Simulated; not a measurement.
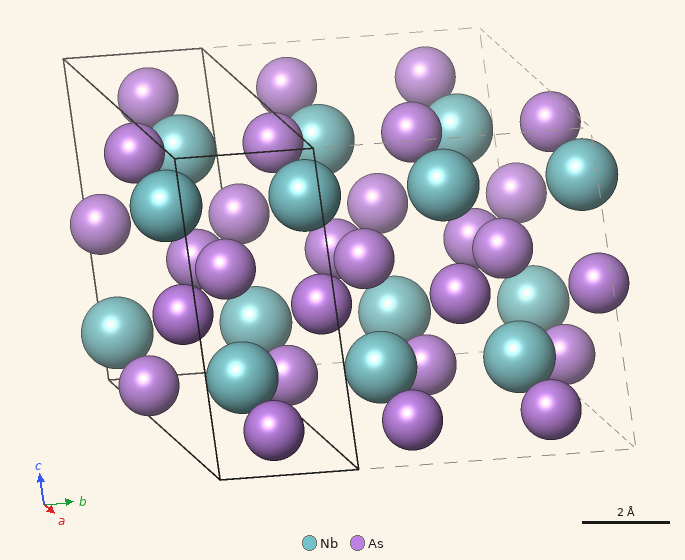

Spheres-only drawing of the structure, looking slightly off an axis. The solid frame is a single conventional unit cell within a 1×3×1 block.

Summary of the structure:

Formula: NbAs$_{2}$. The atoms follow space group C2/m (No. 12); the Bravais lattice is base-centred monoclinic. Content of the cell: 4 Nb, 8 As (Z = 4).

The cell started as a measured structure from the Crystallography Open Database. It was relaxed with DFT LDA, scalar-relativistic, plane waves, PAW.

Timing: the LDA cell relaxation behind this (6 atoms in its input) took 4.4 min on one thread of Intel Xeon 6975P-C (Granite Rapids), with a peak memory of 1.1 GiB. The host was shared, so the time is rough. The program was a development build.
